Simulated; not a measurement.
**Geometry relaxation, with input and output: Ga7P8 (charge −1) (part 2 of 2)**

Continued. System: Ga7P8 (defect cell, 15 atoms in the cell, total charge −1). Method: DFT PBE, scalar-relativistic, plane waves, PAW, no spin polarisation; cutoff 420 eV, 2×2×2 k-mesh, Gaussian smearing of 0.01 eV. The structure derives from a Materials Project entry. It belongs to a series of runs on one base structure; here: Ga vacancy (site a), charge -1, atoms relaxed at the host's cell, started again with a moment of 0 μB.

Geometry of the input (Å; fractional positions):
```
0.0000  5.5051  -5.5051
5.5051  5.5051  0.0000
5.5051  0.0000  -5.5051
Ga 0.4949  0.0051  -0.0051
Ga 1.0051  0.4949  -0.0051
Ga 1.0051  0.0051  -0.0051
Ga 0.4949  0.4949  0.5051
Ga 0.4949  0.0051  0.5051
Ga 1.0051  0.4949  0.5051
Ga 1.0000  -0.0000  0.5000
P  0.3796  0.3796  0.3612
P  0.3768  0.8744  0.3744
P  0.8744  0.3768  0.3744
P  0.8744  0.8744  0.3744
P  0.3796  0.3796  0.8796
P  0.3796  0.8612  0.8796
P  0.8612  0.3796  0.8796
P  0.8744  0.8744  0.8768
```

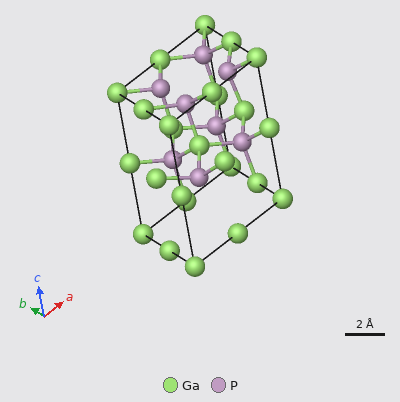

The geometry at step 2 of the log (ball-and-stick view of the cell of the calculation, seen slightly off an axis).

Output, continued
```
--- Charged-cell corrections in eV (Makov–Payne, q = -1.000 e, ε = 12.854) ---
  F (periodic)     = -32522.677118  (uncorrected; the corrections below are reported, never added to it)
  E_corr1          = +0.233255  (monopole, q²α_M/2εL)
  F Makov-Payne    = -32522.443863  (F + E_corr1; no measured alignment; for a localised charge, not one spread in a band: unchecked)
  no potential alignment in this run, which stands beside a crystal: run the host's input off dft write-host-input, and read the two finished runs by dft place-levels (neither reads a slab, a wire or a sheet, whose cell leaves a vacuum)
--- Band table (eV) ---
  k-point 0: bands = ["-8.7673", "-8.7673", "-8.7673", "-8.7053", "-8.6807", "-8.6807", "-8.6807", "-8.6584", "-8.6584", "-8.6486", "-8.6486", "-8.6486", "-8.6109", "-8.6109", "-8.6109", "-8.6066", "-8.6066", "-8.6066", "-8.6064", "-8.6064", "-8.5685", "-8.5685", "-8.5677", "-8.5677", "-8.5677", "-8.5662", "-8.5448", "-8.5448", "-8.5448", "-8.5359", "-8.5359", "-8.5359", "-8.5347", "-8.5274", "-8.5274", "-6.1297", "-4.2769", "-4.2769", "-4.2769", "-3.9035", "-3.3352", "-3.3352", "-3.3352", "-0.6416", "-0.6416", "-0.6040", "-0.3825", "-0.3825", "-0.3825", "2.3158", "3.3993", "3.3993", "3.3993", "3.7588", "3.7588", "3.7588", "4.9085", "4.9085", "4.9085", "4.9949", "4.9949", "5.4807", "5.4807", "5.4807", "6.4217", "6.4217", "6.4217", "7.4828", "7.4828", "7.4828", "7.5067", "7.6958", "7.8129", "7.8129", "8.0209", "8.0209", "8.0209", "10.0270", "10.0270", "10.0270", "10.6715"]
  k-point 1: bands = ["-8.7607", "-8.7607", "-8.7569", "-8.6977", "-8.6848", "-8.6776", "-8.6776", "-8.6535", "-8.6535", "-8.6489", "-8.6474", "-8.6474", "-8.6261", "-8.6119", "-8.6119", "-8.6111", "-8.6111", "-8.5940", "-8.5940", "-8.5907", "-8.5852", "-8.5852", "-8.5802", "-8.5613", "-8.5613", "-8.5563", "-8.5563", "-8.5531", "-8.5501", "-8.5425", "-8.5407", "-8.5335", "-8.5335", "-8.5314", "-8.5314", "-5.5432", "-5.2606", "-4.0581", "-4.0581", "-3.9415", "-3.7970", "-3.7970", "-3.4661", "-0.0785", "-0.0364", "-0.0364", "0.0753", "0.0753", "1.6635", "2.2348", "2.6671", "2.8245", "2.8245", "3.0310", "3.0310", "3.4128", "3.9953", "4.0425", "4.0425", "4.0631", "4.6289", "4.6289", "4.6298", "5.3601", "5.3601", "6.1360", "6.1360", "8.0092", "8.0940", "8.3531", "8.3531", "8.4923", "8.6980", "8.6980", "10.1589", "10.6419", "10.6419", "10.7402", "10.7402", "10.8087", "10.8706"]
  k-point 2: bands = ["-8.7569", "-8.7569", "-8.7561", "-8.6921", "-8.6801", "-8.6769", "-8.6769", "-8.6700", "-8.6526", "-8.6525", "-8.6416", "-8.6416", "-8.6229", "-8.6119", "-8.6073", "-8.6073", "-8.6038", "-8.6038", "-8.6019", "-8.5954", "-8.5901", "-8.5901", "-8.5697", "-8.5689", "-8.5562", "-8.5540", "-8.5528", "-8.5515", "-8.5515", "-8.5450", "-8.5391", "-8.5387", "-8.5382", "-8.5382", "-8.5278", "-5.2281", "-5.1631", "-4.4308", "-4.4308", "-4.4069", "-3.9127", "-3.2623", "-3.2623", "-0.4423", "-0.0879", "0.6877", "0.6877", "0.8043", "1.6990", "2.3831", "2.5346", "2.6236", "2.6429", "2.6429", "2.6894", "3.1237", "3.1237", "3.6564", "4.3970", "4.4321", "4.4321", "4.5098", "4.5098", "4.8328", "4.9112", "5.8559", "5.8559", "8.2777", "8.3128", "9.0580", "9.0580", "9.3568", "9.4266", "10.0572", "10.1324", "10.6470", "10.7191", "10.7191", "11.1362", "11.5715", "11.5715"]
--- Relaxed structure (2 steps of the walk, 2 accepted, 0 SCFs on fresh bases) ---
  F+E_penalty+E_count = -32522.67711770 eV   max|allowed force component| = 5.203e-3 eV/Å
  atoms:
    - { symbol: Ga, position: [0.4945938299495015, 0.0054061700504984544, -0.005406170050498427] }
    - { symbol: Ga, position: [1.0054061700504984, 0.49459382994950146, -0.005406170050498427] }
    - { symbol: Ga, position: [1.0054061700504984, 0.005406170050498427, -0.005406170050498427] }
    - { symbol: Ga, position: [0.4945938299495015, 0.49459382994950146, 0.5054061700504984] }
    - { symbol: Ga, position: [0.4945938299495015, 0.005406170050498427, 0.5054061700504984] }
    - { symbol: Ga, position: [1.0054061700504984, 0.4945938299495014, 0.5054061700504984] }
    - { symbol: Ga, position: [0.9999999999999999, 0.0, 0.4999999999999999] }
    - { symbol: P, position: [0.37997040814476185, 0.37997040814476185, 0.360088775565714] }
    - { symbol: P, position: [0.37681310883004815, 0.8743956303899838, 0.3743956303899838] }
    - { symbol: P, position: [0.8743956303899838, 0.37681310883004815, 0.3743956303899838] }
    - { symbol: P, position: [0.8743956303899838, 0.8743956303899838, 0.3743956303899838] }
    - { symbol: P, position: [0.37997040814476185, 0.3799704081447619, 0.8799704081447619] }
    - { symbol: P, position: [0.3799704081447618, 0.8600887755657138, 0.879970408144762] }
    - { symbol: P, position: [0.860088775565714, 0.3799704081447618, 0.879970408144762] }
    - { symbol: P, position: [0.8743956303899838, 0.8743956303899837, 0.8768131088300479] }
```

Trajectory as extended XYZ (Å, eV, eV/Å), 2 frames, from step=1 to step=2
```
15
Lattice="0.0000 5.5051 -5.5051 5.5051 5.5051 0.0000 5.5051 0.0000 -5.5051" Properties=species:S:1:pos:R:3:forces:R:3 step=1 energy=-32522.67629
Ga    0.0000    2.7526   -2.6968    0.0000   0.0000   0.0351
Ga    2.6968    8.2577   -5.5051   -0.0351   0.0000   0.0000
Ga    0.0000    5.5609   -5.5051    0.0000   0.0351   0.0000
Ga    5.5051    5.4494   -5.5051    0.0000  -0.0351   0.0000
Ga    2.8083    2.7526   -5.5051    0.0351   0.0000   0.0000
Ga    5.5051    8.2577   -8.3134    0.0000   0.0000  -0.0351
Ga    2.7526    5.5051   -8.2577    0.0000   0.0000   0.0000
P     4.0781    4.1796   -4.0781   -0.0181   0.0181   0.0181
P     6.8749    6.8879   -4.1354    0.0047  -0.0047   0.0047
P     4.1354    6.8879   -6.8749   -0.0047  -0.0047  -0.0047
P     6.8749    9.6274   -6.8749    0.0047   0.0047  -0.0047
P     6.9322    4.1796   -6.9322    0.0181   0.0181  -0.0181
P     9.5832    6.8306   -6.9322   -0.0181  -0.0181  -0.0181
P     6.9322    6.8306   -9.5832    0.0181  -0.0181   0.0181
P     9.6405    9.6274   -9.6405   -0.0047   0.0047   0.0047
15
Lattice="0.0000 5.5051 -5.5051 5.5051 5.5051 0.0000 5.5051 0.0000 -5.5051" Properties=species:S:1:pos:R:3:forces:R:3 step=2 energy=-32522.67712
Ga    0.0000    2.7526   -2.6930    0.0000   0.0000   0.0028
Ga    2.6930    8.2577   -5.5051   -0.0028   0.0000   0.0000
Ga    0.0000    5.5646   -5.5051    0.0000   0.0028   0.0000
Ga    5.5051    5.4456   -5.5051    0.0000  -0.0028   0.0000
Ga    2.8121    2.7526   -5.5051    0.0028   0.0000   0.0000
Ga    5.5051    8.2577   -8.3172    0.0000   0.0000  -0.0028
Ga    2.7526    5.5051   -8.2577    0.0000   0.0000   0.0000
P     4.0741    4.1836   -4.0741    0.0006  -0.0006  -0.0006
P     6.8747    6.8880   -4.1355    0.0052  -0.0052   0.0052
P     4.1355    6.8880   -6.8747   -0.0052  -0.0052  -0.0052
P     6.8747    9.6273   -6.8747    0.0052   0.0052  -0.0052
P     6.9361    4.1836   -6.9361   -0.0006  -0.0006   0.0006
P     9.5792    6.8267   -6.9361    0.0006   0.0006   0.0006
P     6.9361    6.8267   -9.5792   -0.0006   0.0006  -0.0006
P     9.6406    9.6273   -9.6406   -0.0052   0.0052   0.0052
```

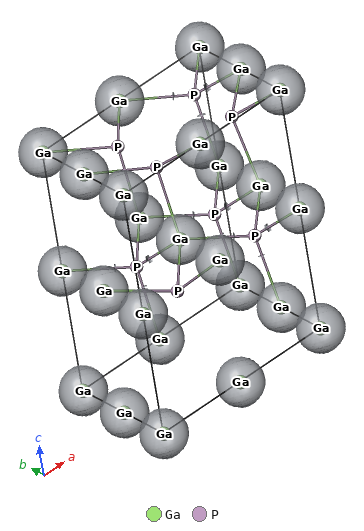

Isosurface of the valence charge density (pseudo) at 0.8 e/Å³ (grey), seen slightly off an axis. Sticks mark near contacts. The outline is the calculation cell. At this value the density breaks into separate islands; it holds about 50 % of the electrons treated as valence (semicore included). It is pinched off along the Ga–P (2.38 Å) contacts. On the grid the lowest density along these lines, outside the cores, is 0.51 e/Å³ (Ga–P, 2.38 Å). The fields are those of the smooth PAW valence density.

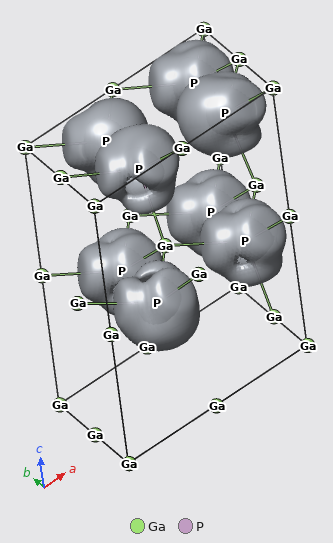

Isosurface of the electron localisation function at 0.7 (grey), seen slightly off an axis. Only the valence region is drawn (cores and ρ < 0.01 e/Å³ removed). Sticks mark near contacts. The outline is the calculation cell. Values along some short contacts: Ga–P (2.38 Å): the ELF is about 0.75 at the midpoint.

Cost: the PBE relaxation behind this (15 atoms in its input) needed 4.6 s of wall time on 4 threads of virtual AMD Turin (Zen 5), with a peak memory of 0.78 GiB. The command was `dft run input.yaml --threads 4 --pin off --max-ram 10240MiB --backend cpu --events-out ev --progress --plain --runs-dir out`. The machine was shared, and the program was a development build.
